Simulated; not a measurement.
Band-structure calculation, with input and output: TiRu

The run: band-structure calculation of TiRu (Pm-3m, 2 atoms in the cell). Method and program: DFT, PBE, PAW with the program's default frozen-core files, scalar-relativistic, no spin polarisation.

The structure derives from an entry of the Crystallography Open Database. It belongs to a series of runs on one base structure; here: PAW files in place of LAPW. Figures and captions count atoms from 1; the log counts them from 0 in places.

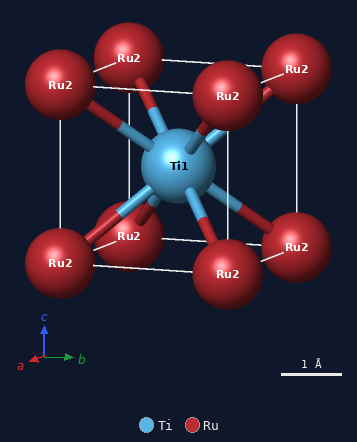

Fig. 1: The structure (ball-and-stick view of the cell of the calculation, seen slightly off an axis; atoms are numbered from 1 in the order of the input).

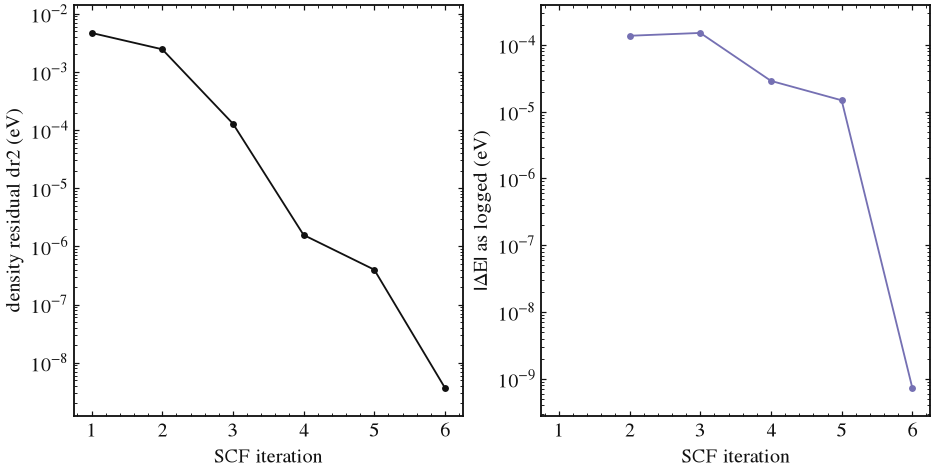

Fig. 2: Convergence of the self-consistent field: density residual dr2 and size of the energy change against the SCF iteration. The residual falls at every step.

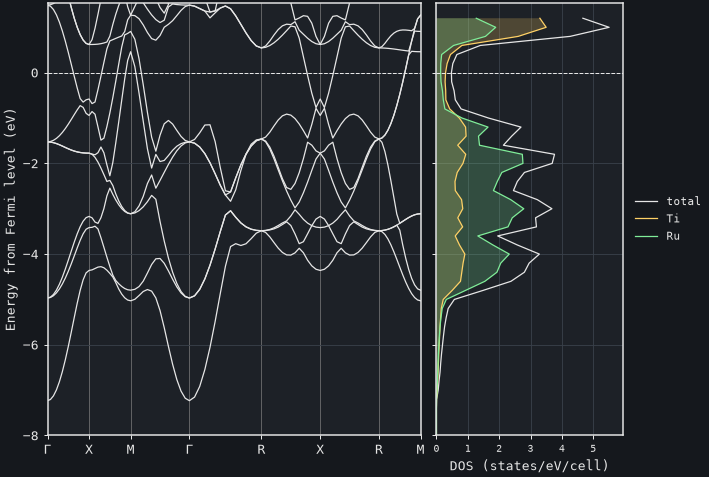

Fig. 3: Band structure along Γ–X–M–Γ–R–X–R–M and density of states (projected on Löwdin-orthogonalised atomic shells), with energies from the Fermi level. Bands cross the Fermi level: a metal at this level of theory.

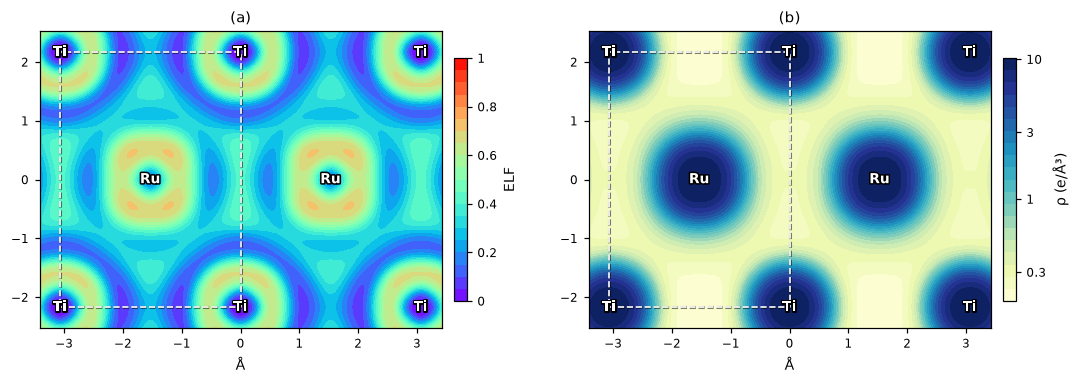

Fig. 4: (a) ELF; (b) valence electron density on the (101) plane of the conventional cell. The plane passes through Ti and Ru nuclei. Ti–Ru (2.66 Å): the density is about 0.34 e/Å³ at the midpoint; the ELF is about 0.30 at the midpoint (no shared electron pair). Away from the nuclei the density in this plane falls to 0.19 e/Å³ at its lowest. The strong features right at Ti and Ru lie inside the PAW spheres (semicore, d or f shells) and say nothing about bonding. In a PAW calculation such maps are meaningful between the atoms, not at the nuclei.

The input and output of the run follow.

## Input
```yaml
crystal:
  lattice:
    - [3.067, 0.0, 0.0]
    - [0.0, 3.067, 0.0]
    - [0.0, 0.0, 3.067]
  atoms:
    - { symbol: Ti, position: [0.5, 0.5, 0.5] }
    - { symbol: Ru, position: [0.0, 0.0, 0.0] }
kpoints:
  mp_grid: { grid: [12, 12, 12] }
  band_path:
    path:
      - [0.0, 0.0, 0.0]
      - [0.0, 0.5, 0.0]
      - [0.5, 0.5, 0.0]
      - [0.0, 0.0, 0.0]
      - [0.5, 0.5, 0.5]
      - [0.0, 0.5, 0.0]
      - [0.5, 0.5, 0.5]
      - [0.5, 0.5, 0.0]
    npoints: 14
scf:
  occupations: { method: fermi_dirac, width: 0.05 }
hamiltonian:
  xc: pbe
  pseudopotentials: { kind: paw }
output:
  forces: true
  stress: true
  eigenvalues: true
  efg: { contact_densities: true }
  populations: true
  bader: true
  dos: { projected: true, de: 0.2, e_range: [-14, 8] }
  write_density: true
  write_potential: true
  elf: true
  volumetric_format: npy
```

Launched with:
```bash
dft run input.yaml --threads 1 --pin off --max-ram 2048MiB --backend cpu --events-out ev --progress --plain --runs-dir out
```

## What the program printed
```
Ru: output.efg is read without spin–orbit coupling, which moves field gradients at and beside such atoms by some per cent and up to a factor of two; PAW files take it under magnetization.noncollinear and magnetization.spin_orbit
Engine: dft, aarch64-unknown-linux-gnu
Pseudopotentials: kind: paw
Pseudopotential: Ti, paw, valence charge 12, recommended cutoff 420 eV (normal), Ti.paw
Pseudopotential: Ru, paw, valence charge 16, recommended cutoff 420 eV (normal), Ru.paw
Functional definition: PBE
  parameter kappa = 0.804
  parameter beta = 0.06672455060314922
  exchange = pbe_x(kappa = kappa, mu = beta*pi^2/3)
  correlation = pbe_c(beta = beta)
Crystal: 2 atoms, lattice volume = 28.850 Å³
Basis set: ecut = 420 eV, 587 PW (Γ), exchange–correlation on 48×48×48 points (8 copies of the dense FFT grid, shifted against one another)
Bands: 18, of which v1, the nominal top of the filled ones, is band 14 counted from 1 (13 counted from 0)
Symmetry: 48 space group operations
Space group: Pm-3m (ITA 221), of the structure as read, at distance tolerance 3.1e-5 Å
k-points: 84 of 1728
Non-local potential: Ti, projectors of the file, l = 0: 3, l = 1: 2, l = 2: 3, l = 3: 1
Non-local potential: Ru, projectors of the file, l = 0: 3, l = 1: 2, l = 2: 2, l = 3: 1
PAW form: soft (Blöchl's): semilocal exchange-correlation on the pseudo side does not see the compensation charge
PAW one-centre angular grid: Ti, 590 points (default); XC on 64 Gauss nodes
PAW one-centre angular grid: Ru, 590 points (default); XC on 64 Gauss nodes
Initial density: superposition of atomic densities (neutral atoms: chi_scale 0, normalization atom), corrected by the library's trained network
Initial wavefunctions: pseudopotential atomic-orbital guess
Functional: x = pbe(κ = 0.804, μ = 0.2195149727645171), c = pbe(β = 0.06672455060314922)
SCF iter   1: F=—  HF=-8379.856367 eV  |F-HF|=—  |Δ(HF+E_count)|=         —  Δρ=3.30e-3  dr2=4.68e-3  ethr=1.77e-3  ⟨swp⟩=4.7  Hψ=6120  notcnv=0
preconditioner: auto → none  [metal: Δε(μ)=0.061 eV  Ē_g=4.419 eV  σ=0.050 eV  W_gap=0.30  n_scr=6 (ndim 8)  ℏωp=23.9 eV  f_vac=0.000  D(μ)=0.51/eV (n_scr^D=0)  sad-step TF]
SCF iter   2: F=—  HF=-8379.856504 eV  |F-HF|=—  |Δ(HF+E_count)|=   1.37e-4  Δρ=2.29e-3  dr2=2.45e-3  ethr=1.67e-5  ⟨swp⟩=2.0  Hψ=2423  notcnv=0
SCF iter   3: F=—  HF=-8379.856353 eV  |F-HF|=—  |Δ(HF+E_count)|=   1.51e-4  Δρ=6.40e-4  dr2=1.29e-4  ethr=8.74e-6  ⟨swp⟩=1.9  Hψ=1610  notcnv=0
SCF iter   4: F=—  HF=-8379.856324 eV  |F-HF|=—  |Δ(HF+E_count)|=   2.89e-5  Δρ=1.70e-4  dr2=1.57e-6  ethr=4.61e-7  ⟨swp⟩=2.2  Hψ=2203  notcnv=0
SCF iter   5: F=—  HF=-8379.856339 eV  |F-HF|=—  |Δ(HF+E_count)|=   1.48e-5  Δρ=3.81e-5  dr2=3.97e-7  ethr=5.60e-9  ⟨swp⟩=2.0  Hψ=2639  notcnv=0
SCF iter   6: F=-8379.856339 eV  HF=-8379.856339 eV  |F-HF|=2.74e-9  |Δ(HF+E_count)|=  7.31e-10  Δρ=3.87e-6  dr2=3.69e-9  ethr=3.57e-10  ⟨swp⟩=5.1  Hψ=8724  notcnv=0
the search or the solves at the SCF's close seem to have found levels that the self-consistency loop had missed (the run counts 1). By its estimate they hold under 1e-12 electrons; where the run keeps them, the occupations were computed again with them
SCF 1 converged in 6 iterations: F = -8379.856339 eV  dr2 = 3.69e-9
  greatest PAW one-centre occupation: 0.999 electrons in one spin orbital (limit 2), on the Ti atom at site 0 (counted from 0), in its partial waves of l = 0
NSCF: frozen V_eff on 99 k-points
SCF converged after 6 iterations
Free energy (F): -8379.856339 eV
Harris-Foulkes:  -8379.856339 eV  (|F-HF|=2.74e-9)
Internal energy: -8379.852153 eV  (E = F + TS)
E sigma→0 (E₀):  -8379.854246 eV
Entropy (-TS):   -0.004187 eV (-2.093 meV/atom)
Fermi energy:    19.333173 eV
--- Per-component energies (eV) ---
  E_band       = -209.719728
  E_kinetic    = 789.350247
  E_local      = -2074.779720  (includes V_loc(G=0)·N_el)
  E_nonlocal   = 349.515238
  E_hartree    = 740.769347
  E_xc         = -289.587915
  E_vxc        = -363.256001  (∫ρ·V_xc dr)
  E_paw        = -4507.980881  (= ΣΔE_a)
  E_vpaw       = -392.088475  (= ΣTr[D̂ρ^β])
  E_aug_tail   = -0.000044  (compensation charges beyond the density's cutoff)
  E_ewald      = -3387.138424
  E_smearing   = -0.004187  (= −TS)
  E_closure    = -0.000000  (closes the sum)
  Σ components = -8379.856339   (vs F -8379.856339, Δ=0.00e0)
--- Forces (eV/Å), atoms counted from 1 ---
  atom   1  Ti     0.00000000     0.00000000    -0.00000000
  atom   2  Ru    -0.00000000     0.00000000    -0.00000000
  max |Σ_I F_I| component: 3.01e-29 eV/Å
--- Stress (GPa, compression-positive) ---
        3.148168      -0.000000       0.000000
       -0.000000       3.148168       0.000000
        0.000000       0.000000       3.148168
  P = ⅓ Tr σ = 3.1482 GPa (31.482 kbar)
--- PAW observables at the nuclei: V_zz in 10²¹ V/m², potentials from the cell's mean, atoms counted from 1 ---
  atom   1  Ti V_zz =    +0.000000   η = 0.0000   by run symmetry: forbidden
            electrostatic potential = -2537.884340 V   contact ρ = 56792.832584 e/Å³
  atom   2  Ru V_zz =    -0.000000   η = 0.0000   by run symmetry: forbidden
            electrostatic potential = -6800.588221 V   contact ρ = 719497.466927 e/Å³
--- Band table (eV; the first three rows and the last of 84) ---
  k-point 0: bands = ["-53.3712", "-37.8252", "-23.3223", "-23.3223", "-23.3223", "-13.9595", "-13.9595", "-13.9595", "12.1009", "14.3643", "14.3643", "17.8069", "17.8069", "17.8069", "20.8224", "20.8224", "22.5324", "22.5324"]
  k-point 1: bands = ["-53.3704", "-37.8241", "-23.3315", "-23.3209", "-23.3209", "-13.9765", "-13.9597", "-13.9597", "12.2453", "14.4331", "14.4704", "17.7839", "17.7839", "17.8538", "20.6913", "20.8695", "22.2790", "22.2790"]
  k-point 2: bands = ["-53.3682", "-37.8211", "-23.3564", "-23.3172", "-23.3172", "-14.0229", "-13.9603", "-13.9603", "12.6617", "14.6349", "14.7684", "17.7249", "17.7249", "17.9896", "20.3219", "20.9980", "21.6898", "21.6898"]
  k-point 83: bands = ["-53.3378", "-37.7615", "-23.4372", "-23.4372", "-23.4372", "-14.1641", "-14.1641", "-14.1641", "15.8484", "15.8484", "15.8484", "17.8711", "17.8711", "17.8711", "19.8786", "19.8786", "22.2130", "22.2130"]
--- Löwdin populations: 2 sites ---
  site symbol       q [e]
     0     Ti     11.6054
     1     Ru     16.1843
  spilling = 0.007510 (of n_electrons = 28.000000)
--- Bader charges: 2 sites ---
  site symbol  charge [e]  shift [e]
     0     Ti      1.3280     0.0036
     1     Ru     -1.3280     0.0036
  estimated error of the sums over rays = 3.4e-4 e
```

## File dos.tsv
```
# E-E_F[eV]	g_bin_mean(E)[states/eV]	N(E)
# format = dft-dos/2
# fermi_ev = 19.333173
# fermi_mp_grid = 12 12 12
# fermi_mp_shift = 0 0 0
# tetrahedron_fermi_ev = 19.312512
# g_bin_mean(E): the states in a bin one row spacing wide, centred on E, divided by that spacing. States that the method places at a single energy (under output.dos.method: tetrahedron, those of a tetrahedron whose four corners have one energy) are counted whole in the row whose bin holds that energy (on the edge of two bins, in the lower row). The sum of g_bin_mean over a run of rows, times the row spacing, is the number of states from half a spacing under the first of them to half a spacing over the last (a plain sum, not the trapezoid rule).
-14.000000	0.000000e0	1.600000e1
-13.800000	0.000000e0	1.600000e1
-13.600000	0.000000e0	1.600000e1
-13.400000	0.000000e0	1.600000e1
-13.200000	0.000000e0	1.600000e1
-13.000000	0.000000e0	1.600000e1
-12.800000	0.000000e0	1.600000e1
-12.600000	0.000000e0	1.600000e1
-12.400000	0.000000e0	1.600000e1
-12.200000	0.000000e0	1.600000e1
-12.000000	0.000000e0	1.600000e1
-11.800000	0.000000e0	1.600000e1
-11.600000	0.000000e0	1.600000e1
-11.400000	0.000000e0	1.600000e1
-11.200000	0.000000e0	1.600000e1
-11.000000	0.000000e0	1.600000e1
-10.800000	0.000000e0	1.600000e1
-10.600000	0.000000e0	1.600000e1
-10.400000	0.000000e0	1.600000e1
-10.200000	0.000000e0	1.600000e1
-10.000000	0.000000e0	1.600000e1
-9.800000	0.000000e0	1.600000e1
-9.600000	0.000000e0	1.600000e1
-9.400000	0.000000e0	1.600000e1
-9.200000	0.000000e0	1.600000e1
-9.000000	0.000000e0	1.600000e1
-8.800000	0.000000e0	1.600000e1
-8.600000	0.000000e0	1.600000e1
-8.400000	0.000000e0	1.600000e1
-8.200000	0.000000e0	1.600000e1
-8.000000	0.000000e0	1.600000e1
-7.800000	0.000000e0	1.600000e1
-7.600000	0.000000e0	1.600000e1
-7.400000	0.000000e0	1.600000e1
-7.200000	6.031265e-3	1.600002e1
-7.000000	5.655040e-2	1.600588e1
-6.800000	8.276725e-2	1.601996e1
-6.600000	1.155205e-1	1.604005e1
-6.400000	1.364670e-1	1.606519e1
-6.200000	1.620868e-1	1.609502e1
-6.000000	1.934381e-1	1.613037e1
-5.800000	2.248770e-1	1.617229e1
-5.600000	2.600618e-1	1.622039e1
-5.400000	3.107804e-1	1.627733e1
-5.200000	3.741147e-1	1.634499e1
-5.000000	5.702902e-1	1.643023e1
-4.800000	1.490973e0	1.661645e1
-4.600000	2.376746e0	1.702501e1
-4.400000	2.804475e0	1.754477e1
-4.200000	2.955298e0	1.812063e1
-4.000000	3.281921e0	1.877302e1
-3.800000	2.582408e0	1.935092e1
-3.600000	1.953764e0	1.981684e1
-3.400000	3.188845e0	2.026920e1
-3.200000	3.161220e0	2.091941e1
-3.000000	3.682531e0	2.163007e1
-2.800000	3.216545e0	2.233133e1
-2.600000	2.455654e0	2.287657e1
-2.400000	2.578670e0	2.339487e1
-2.200000	2.806162e0	2.390214e1
-2.000000	3.691245e0	2.455494e1
-1.800000	3.764924e0	2.534764e1
-1.600000	2.135131e0	2.593150e1
-1.400000	2.399419e0	2.635235e1
-1.200000	2.696473e0	2.686001e1
-1.000000	1.657868e0	2.734493e1
-0.800000	7.874394e-1	2.756306e1
-0.600000	6.021421e-1	2.769184e1
-0.400000	5.630516e-1	2.781120e1
-0.200000	4.853390e-1	2.791437e1
0.000000	4.769445e-1	2.800982e1
0.200000	5.220095e-1	2.810738e1
0.400000	6.511939e-1	2.822346e1
0.600000	1.398388e0	2.838959e1
0.800000	4.261809e0	2.891808e1
1.000000	5.506286e0	2.999417e1
1.200000	4.669602e0	3.104189e1
1.400000	4.078992e0	3.185418e1
1.600000	4.152744e0	3.268481e1
1.800000	3.686785e0	3.351308e1
2.000000	2.545075e0	3.414288e1
2.200000	1.535282e0	3.451760e1
2.400000	1.391533e0	3.479501e1
2.600000	2.147232e0	3.509708e1
2.800000	2.443656e0	3.568270e1
3.000000	6.778847e-1	3.594363e1
3.200000	4.335420e-2	3.599998e1
3.400000	0.000000e0	3.600000e1
3.600000	0.000000e0	3.600000e1
3.800000	0.000000e0	3.600000e1
4.000000	0.000000e0	3.600000e1
4.200000	0.000000e0	3.600000e1
4.400000	0.000000e0	3.600000e1
4.600000	0.000000e0	3.600000e1
4.800000	0.000000e0	3.600000e1
5.000000	0.000000e0	3.600000e1
5.200000	0.000000e0	3.600000e1
5.400000	0.000000e0	3.600000e1
5.600000	0.000000e0	3.600000e1
5.800000	0.000000e0	3.600000e1
6.000000	0.000000e0	3.600000e1
6.200000	0.000000e0	3.600000e1
6.400000	0.000000e0	3.600000e1
6.600000	0.000000e0	3.600000e1
6.800000	0.000000e0	3.600000e1
7.000000	0.000000e0	3.600000e1
7.200000	0.000000e0	3.600000e1
7.400000	0.000000e0	3.600000e1
7.600000	0.000000e0	3.600000e1
7.800000	0.000000e0	3.600000e1
8.000000	0.000000e0	3.600000e1
```

## File populations.tsv
```
# site	symbol	l	j	q
# orbitals = lowdin
# n_electrons = 28.000000
# spilling = 0.007510
0	Ti	0_3S	-	1.907754
0	Ti	0_4S	-	0.859115
0	Ti	1_3P	-	5.992725
0	Ti	2_3D	-	2.845818
1	Ru	0_4S	-	1.953192
1	Ru	0_5S	-	0.835803
1	Ru	1_4P	-	5.987640
1	Ru	2_4D	-	7.407685
```

## File v_z.tsv
```
# z_ang	v_es[eV]	v_tot[eV]
# format = dft-planar-average/11
# xc	pbe
# density_cutoff_ev	1680
# datasets	Ti=:simpson_from_first_knot:soft	Ru=:simpson_from_first_knot:soft
# lattice	3.067000000	0.000000000	0.000000000
# lattice	0.000000000	3.067000000	0.000000000
# lattice	0.000000000	0.000000000	3.067000000
# sites	2
# site	22	1.533500000	1.533500000	1.533500000
# site	44	0.000000000	0.000000000	0.000000000
0.000000	5.117744e-1	-1.365418e1
0.127792	1.134971e0	-1.296542e1
0.255583	2.861287e0	-1.103902e1
0.383375	5.318789e0	-8.187574e0
0.511167	8.022811e0	-4.914276e0
0.638958	1.030096e1	-2.079072e0
0.766750	1.161466e1	-3.943031e-1
0.894542	1.185353e1	-4.260124e-2
1.022333	1.131165e1	-6.935448e-1
1.150125	1.054625e1	-1.675693e0
1.277917	9.885569e0	-2.530197e0
1.405708	9.446682e0	-3.073211e0
1.533500	9.293424e0	-3.255496e0
1.661292	9.446682e0	-3.073211e0
1.789083	9.885569e0	-2.530197e0
1.916875	1.054625e1	-1.675693e0
2.044667	1.131165e1	-6.935448e-1
2.172458	1.185353e1	-4.260124e-2
2.300250	1.161466e1	-3.943031e-1
2.428042	1.030096e1	-2.079072e0
2.555833	8.022811e0	-4.914276e0
2.683625	5.318789e0	-8.187574e0
2.811417	2.861287e0	-1.103902e1
2.939208	1.134971e0	-1.296542e1
```

## Summary

| quantity | value |
| --- | --- |
| outcome | converged |
| space group (tolerance 0.01 Å) | Pm-3m (221) |
| electrons treated | 28 |
| free energy | −8379.8563 eV |
| Fermi energy | 19.333 eV |
| pressure | 3.15 GPa |
| field gradient V_zz (10²¹ V/m²) | zero at all sites |
| electronic character | metal |
| largest force (length of the vector) | under 0.001 eV/Å |
| hardware | 1 thread of Arm Neoverse V1, 24 GiB of memory available, shared host |
| wall time | 18 s |
| peak memory | 0.38 GiB |

Warnings of the run: the field gradients leave out spin–orbit coupling.
